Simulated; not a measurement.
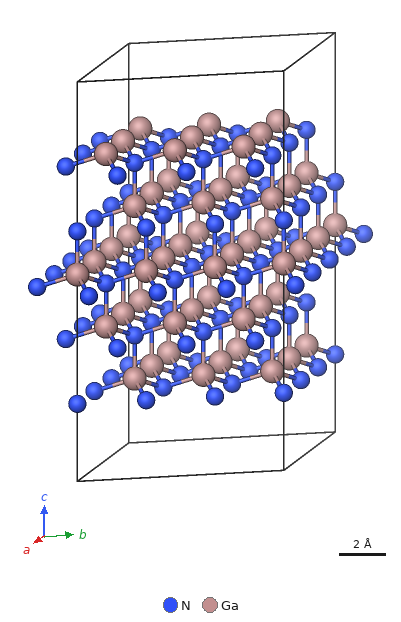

Figure 1. The structure (ball-and-stick view of the 3 × 3 repeat of the cell, with the vacuum cut short, seen slightly off an axis; bonded neighbours outside the cell are drawn too).

**GaN: single-point calculation (part 1 of 2)**

GaN (slab, 10 atoms in the cell), computed with DFT PBEsol, scalar-relativistic, plane waves, PAW, no spin polarisation.

The structure derives from a Materials Project entry. It belongs to a series of runs on one base structure; here: vacuum: 22. Figures and captions count atoms from 1; the log counts them from 0 in places.

**Output**
```
Engine: dft, x86_64-unknown-linux-gnu
Pseudopotentials: kind: paw
Pseudopotential: N, paw, valence charge 5, recommended cutoff 420 eV (normal), N.paw
Pseudopotential: Ga, paw, valence charge 13, recommended cutoff 420 eV (normal), Ga.paw
Functional definition: PBEsol
  exchange = pbesol_x
  correlation = pbesol_c
Crystal: 10 atoms, lattice volume = 289.462 Å³
Basis set: ecut = 420 eV, 5703 PW (Γ), exchange–correlation on 48×48×450 points (8 copies of the dense FFT grid, shifted against one another)
Bands: 55, of which v1, the nominal top of the filled ones, is band 45 counted from 1 (44 counted from 0)
Symmetry: 6 space group operations
Space group: P3m1 (ITA 156), of the structure as read, at distance tolerance 6.6e-5 Å
k-points: 12 of 81 (time reversal used)
Non-local potential: N, projectors of the file, l = 0: 2, l = 1: 2, l = 2: 1
Non-local potential: Ga, projectors of the file, l = 0: 2, l = 1: 2, l = 2: 3, l = 3: 1
PAW form: soft (Blöchl's): semilocal exchange-correlation on the pseudo side does not see the compensation charge
PAW frozen core: N, regenerated for the run's functional, and the local potential with it (the file was generated under x = pbe(κ = 0.804, μ = 0.2195149727645171), c = pbe(β = 0.06672455060314922))
PAW frozen core: Ga, regenerated for the run's functional, and the local potential with it (the file was generated under x = pbe(κ = 0.804, μ = 0.2195149727645171), c = pbe(β = 0.06672455060314922))
PAW one-centre angular grid: N, 110 points (default); XC on 64 Gauss nodes
PAW one-centre angular grid: Ga, 590 points (default); XC on 64 Gauss nodes
Initial density: superposition of atomic densities (neutral atoms: chi_scale 0, normalization atom), corrected by the library's trained network
Initial wavefunctions: pseudopotential atomic-orbital guess
Functional: x = pbesol(κ = 0.804, μ = 0.12345679012345678), c = pbesol(β = 0.046)
SCF iter   1: F=—  HF=-20610.568503 eV  |F-HF|=—  |Δ(HF+E_count)|=         —  Δρ=1.10e-2  dr2=6.67e0  ethr=1.77e-3  p=0.151 e·Å  D=9.43e-2 V/Å  ΔV_dip=-3.12 eV  dr2_dipole=3.89e0  V_vac-E_F(+/−)=4.26/7.37 eV  ⟨swp⟩=7.3  Hψ=2883  notcnv=0  defer=34
efield: sawtooth ramp at fractional position 0.9800 (placed from the atoms, in the widest stretch of the axis that holds none; the zero of the levels goes with the place), width 0.0400; the density the first Hamiltonian is built on has a dipole p = 0.151 e·Å; the dipole correction subtracts the counter field D = 9.43e-2 V/Å, which shifts the + side's vacuum level by -3.12 eV against the − side's; the planar-averaged density in the ramp window peaks in size at 6.4e-6 e/Å³
preconditioner: auto → LDOS  [metal: Δε(μ)=0.016 eV  Ē_g=15.660 eV  σ=0.050 eV  W_gap=0.18  n_scr=22 (ndim 8)  ℏωp=20.7 eV  f_vac=0.570  D(μ)=8.44/eV (n_scr^D=42)  β→1.0]
SCF iter   2: F=—  HF=-20610.475727 eV  |F-HF|=—  |Δ(HF+E_count)|=   9.28e-2  Δρ=6.05e-3  dr2=2.31e0  ethr=1.77e-3  p=0.154 e·Å  D=9.65e-2 V/Å  ΔV_dip=-3.19 eV  dr2_dipole=1.36e0  V_vac-E_F(+/−)=4.32/7.51 eV  ⟨swp⟩=2.0  Hψ=837  notcnv=0  defer=50
SCF iter   3: F=—  HF=-20610.509680 eV  |F-HF|=—  |Δ(HF+E_count)|=   3.40e-2  Δρ=9.06e-3  dr2=3.54e0  ethr=1.77e-3  p=0.162 e·Å  D=1.01e-1 V/Å  ΔV_dip=-3.34 eV  dr2_dipole=2.03e0  V_vac-E_F(+/−)=4.21/7.55 eV  ⟨swp⟩=2.0  Hψ=677  notcnv=0  defer=50
SCF iter   4: F=—  HF=-20610.467795 eV  |F-HF|=—  |Δ(HF+E_count)|=   4.19e-2  Δρ=1.91e-3  dr2=3.11e-2  ethr=1.77e-3  p=0.158 e·Å  D=9.88e-2 V/Å  ΔV_dip=-3.27 eV  dr2_dipole=1.48e-2  V_vac-E_F(+/−)=4.28/7.55 eV  ⟨swp⟩=1.6  Hψ=785  notcnv=0  defer=46
SCF iter   5: F=—  HF=-20610.468581 eV  |F-HF|=—  |Δ(HF+E_count)|=   7.86e-4  Δρ=1.01e-3  dr2=3.11e-2  ethr=3.45e-5  p=0.158 e·Å  D=9.86e-2 V/Å  ΔV_dip=-3.26 eV  dr2_dipole=1.47e-2  V_vac-E_F(+/−)=4.30/7.56 eV  ⟨swp⟩=2.1  Hψ=706  notcnv=0  defer=47
SCF iter   6: F=—  HF=-20610.468268 eV  |F-HF|=—  |Δ(HF+E_count)|=   3.13e-4  Δρ=1.35e-3  dr2=1.32e-2  ethr=3.45e-5  p=0.158 e·Å  D=9.90e-2 V/Å  ΔV_dip=-3.27 eV  dr2_dipole=5.89e-3  V_vac-E_F(+/−)=4.31/7.58 eV  ⟨swp⟩=1.0  Hψ=613  notcnv=0  defer=47
SCF iter   7: F=—  HF=-20610.468750 eV  |F-HF|=—  |Δ(HF+E_count)|=   4.82e-4  Δρ=1.30e-3  dr2=1.86e-2  ethr=1.47e-5  p=0.158 e·Å  D=9.90e-2 V/Å  ΔV_dip=-3.27 eV  dr2_dipole=9.43e-3  V_vac-E_F(+/−)=4.31/7.58 eV  ⟨swp⟩=1.4  Hψ=627  notcnv=0  defer=47
SCF iter   8: F=—  HF=-20610.468636 eV  |F-HF|=—  |Δ(HF+E_count)|=   1.14e-4  Δρ=5.02e-4  dr2=1.18e-2  ethr=1.47e-5  p=0.158 e·Å  D=9.89e-2 V/Å  ΔV_dip=-3.27 eV  dr2_dipole=5.59e-3  V_vac-E_F(+/−)=4.34/7.60 eV  ⟨swp⟩=1.2  Hψ=621  notcnv=0  defer=47
SCF iter   9: F=—  HF=-20610.468510 eV  |F-HF|=—  |Δ(HF+E_count)|=   1.26e-4  Δρ=4.83e-4  dr2=1.33e-3  ethr=1.31e-5  p=0.158 e·Å  D=9.90e-2 V/Å  ΔV_dip=-3.27 eV  dr2_dipole=1.58e-4  V_vac-E_F(+/−)=4.33/7.60 eV  ⟨swp⟩=1.3  Hψ=622  notcnv=0  defer=47
SCF iter  10: F=—  HF=-20610.468371 eV  |F-HF|=—  |Δ(HF+E_count)|=   1.39e-4  Δρ=2.84e-4  dr2=7.53e-4  ethr=1.48e-6  p=0.158 e·Å  D=9.89e-2 V/Å  ΔV_dip=-3.27 eV  dr2_dipole=1.52e-5  V_vac-E_F(+/−)=4.33/7.60 eV  ⟨swp⟩=2.0  Hψ=687  notcnv=0  defer=47
SCF iter  11: F=—  HF=-20610.468456 eV  |F-HF|=—  |Δ(HF+E_count)|=   8.51e-5  Δρ=2.01e-4  dr2=7.61e-4  ethr=8.37e-7  p=0.158 e·Å  D=9.88e-2 V/Å  ΔV_dip=-3.26 eV  dr2_dipole=1.58e-4  V_vac-E_F(+/−)=4.33/7.60 eV  ⟨swp⟩=2.2  Hψ=842  notcnv=0  defer=47
SCF iter  12: F=—  HF=-20610.468474 eV  |F-HF|=—  |Δ(HF+E_count)|=   1.77e-5  Δρ=1.51e-4  dr2=2.67e-4  ethr=8.37e-7  p=0.158 e·Å  D=9.87e-2 V/Å  ΔV_dip=-3.26 eV  dr2_dipole=2.44e-5  V_vac-E_F(+/−)=4.33/7.60 eV  ⟨swp⟩=1.5  Hψ=622  notcnv=0  defer=47
SCF iter  13: F=—  HF=-20610.468478 eV  |F-HF|=—  |Δ(HF+E_count)|=   3.86e-6  Δρ=1.20e-4  dr2=2.03e-4  ethr=2.97e-7  p=0.158 e·Å  D=9.87e-2 V/Å  ΔV_dip=-3.26 eV  dr2_dipole=6.47e-5  V_vac-E_F(+/−)=4.33/7.59 eV  ⟨swp⟩=2.2  Hψ=719  notcnv=0  defer=47
SCF iter  14: F=—  HF=-20610.468481 eV  |F-HF|=—  |Δ(HF+E_count)|=   3.12e-6  Δρ=7.69e-5  dr2=5.04e-5  ethr=2.26e-7  p=0.158 e·Å  D=9.86e-2 V/Å  ΔV_dip=-3.26 eV  dr2_dipole=4.20e-7  V_vac-E_F(+/−)=4.33/7.59 eV  ⟨swp⟩=1.3  Hψ=617  notcnv=0  defer=47
SCF iter  15: F=—  HF=-20610.468350 eV  |F-HF|=—  |Δ(HF+E_count)|=   1.30e-4  Δρ=6.41e-5  dr2=6.86e-5  ethr=5.60e-8  p=0.158 e·Å  D=9.85e-2 V/Å  ΔV_dip=-3.25 eV  dr2_dipole=3.26e-5  V_vac-E_F(+/−)=4.33/7.58 eV  ⟨swp⟩=2.2  Hψ=1034  notcnv=0  defer=47
SCF iter  16: F=—  HF=-20610.468349 eV  |F-HF|=—  |Δ(HF+E_count)|=   1.03e-6  Δρ=2.46e-5  dr2=7.53e-6  ethr=5.60e-8  p=0.158 e·Å  D=9.85e-2 V/Å  ΔV_dip=-3.25 eV  dr2_dipole=2.80e-6  V_vac-E_F(+/−)=4.33/7.58 eV  ⟨swp⟩=1.0  Hψ=613  notcnv=0  defer=47
SCF iter  17: F=—  HF=-20610.468351 eV  |F-HF|=—  |Δ(HF+E_count)|=   1.90e-6  Δρ=1.92e-5  dr2=7.13e-6  ethr=8.36e-9  p=0.158 e·Å  D=9.85e-2 V/Å  ΔV_dip=-3.25 eV  dr2_dipole=3.48e-6  V_vac-E_F(+/−)=4.33/7.58 eV  ⟨swp⟩=2.5  Hψ=1062  notcnv=0  defer=47
SCF iter  18: F=—  HF=-20610.468351 eV  |F-HF|=—  |Δ(HF+E_count)|=   1.32e-7  Δρ=1.34e-5  dr2=4.58e-6  ethr=7.92e-9  p=0.158 e·Å  D=9.85e-2 V/Å  ΔV_dip=-3.26 eV  dr2_dipole=2.37e-6  V_vac-E_F(+/−)=4.33/7.58 eV  ⟨swp⟩=1.0  Hψ=613  notcnv=0  defer=47
SCF iter  19: F=—  HF=-20610.468351 eV  |F-HF|=—  |Δ(HF+E_count)|=   9.04e-8  Δρ=5.18e-6  dr2=1.81e-7  ethr=5.09e-9  p=0.158 e·Å  D=9.85e-2 V/Å  ΔV_dip=-3.26 eV  dr2_dipole=5.36e-8  V_vac-E_F(+/−)=4.33/7.58 eV  ⟨swp⟩=1.1  Hψ=615  notcnv=0  defer=47
SCF iter  20: F=-20610.468352 eV  HF=-20610.468352 eV  |F-HF|=7.55e-8  |Δ(HF+E_count)|=   1.72e-7  Δρ=2.56e-6  dr2=3.02e-8  ethr=1.11e-10  p=0.158 e·Å  D=9.85e-2 V/Å  ΔV_dip=-3.26 eV  dr2_dipole=7.36e-9  V_vac-E_F(+/−)=4.33/7.59 eV  ⟨swp⟩=24.4  Hψ=6308  notcnv=0
SCF 1 converged in 20 iterations: F = -20610.468352 eV  dr2 = 3.02e-8
  greatest PAW one-centre occupation: 0.995 electrons in one spin orbital (limit 2), on the Ga atom at site 5 (counted from 0), in its partial waves of l = 2
```

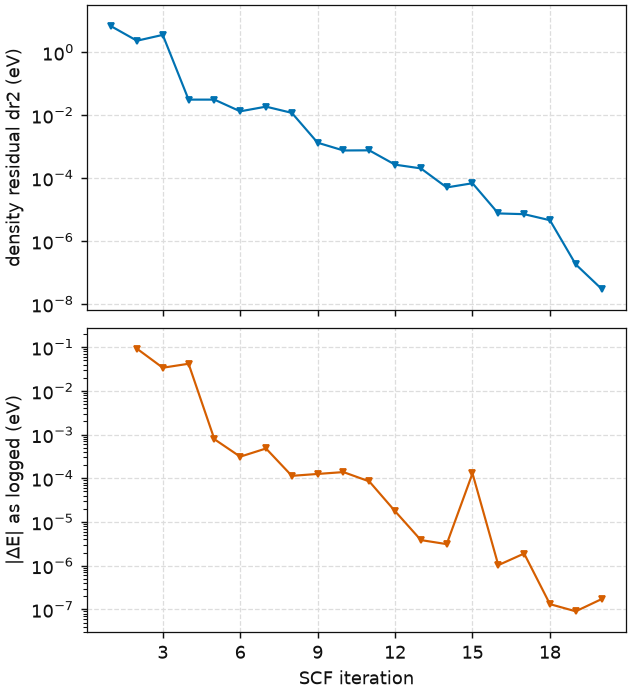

Figure 2. Convergence of the self-consistent field: density residual dr2 and size of the energy change against the SCF iteration. The residual falls almost steadily, with no more than small rises.

```
WARN: The output density's exchange-correlation potential varies sharply where the density is thin. Do not read a vacuum level from v_tot or v_xc, or from such a field of the output density. On a cell that repeats whose density bears no net charge and no dipole along the vacuum's axis use v_es (v_loc + v_h of the components); under efield.dipole_correction with no amplitude use v_es + v_field, which holds any external_charges[].barrier, or the levels of the report's work_function block, which leave it out; under a non-zero efield.amplitude the vacuum is tilted and has no level; on a cell that repeats and bears such a dipole with no correction it is tilted too, and efield.dipole_correction with no amplitude gives each side of its ramp a level where efield: is served; in a cell that repeats whose density bears a net charge (total_charge, or a fill off its count) it is curved and has none; of a slab under crystal.periodic whose density bears no net charge use v_es, which has a level on each side, short of where the two are joined; of another it falls or rises all the way out and has none; of a slab beside external_charges read slab_vacuum_level instead, which it has where they leave it neutral. The grid or the basis barely resolves most such structure, and the values can differ between equally converged runs; as a rule a tighter scf.convergence.dr2_threshold does not remove it. Where the density itself ripples (under the LDA too) a higher basis.ecutwfc lessens it. The files hold the spikes' plane waves up to the density's cutoff. Files: v_tot_of_output_density and the like, and their columns of v_z.tsv (output.write_potential); v_xc_of_output_density and the like, and their columns of v_comp_z.tsv (output.write_potential_components). Measured: with its Gaussian average of σ = 0.25 Å subtracted twice, the exchange-correlation potential is over 0.1 eV at 128 of the grid points where the equally averaged density (valence and model cores) is under 1e-3 e/Å³, and 0.610 eV at the most among them, at an averaged density of 4.0e-7 e/Å³. The input density's (outcome.potential() and, of a run that writes arrays, v_tot and v_xc) is over 0.1 eV, so measured, at 278 points of its own thin density, 0.308 eV at the most. See output.write_potential in the manual, Limitations
SCF converged after 20 iterations
Free energy (F): -20610.468352 eV
Harris-Foulkes:  -20610.468352 eV  (|F-HF|=7.55e-8)
Internal energy: -20610.448140 eV  (E = F + TS)
E sigma→0 (E₀):  -20610.458246 eV
Entropy (-TS):   -0.020212 eV (-2.021 meV/atom)
Fermi energy:    0.546146 eV
Dipole field:    D = 0.098441 V/Å  (p = 0.157473 e·Å, saw-weighted, corrected)
Work function:   Φ+ = 4.3314 eV   Φ− = 7.5837 eV
Levels:          The Fermi level and band energies are counted from a zero that moves with the ramp; work functions are not
```

Time and hardware: the PBEsol single point behind this (10 atoms in its input) needed 78 s (wall time) on one thread of Intel Xeon at 2.5 GHz (Skylake/Cascade Lake), with a peak memory of 0.53 GiB. Launch command: `dft run input.yaml --threads 1 --pin off --max-ram 2560MiB --backend cpu --events-out ev --progress --plain --runs-dir out`. The host was shared with other jobs. The program was a development build.
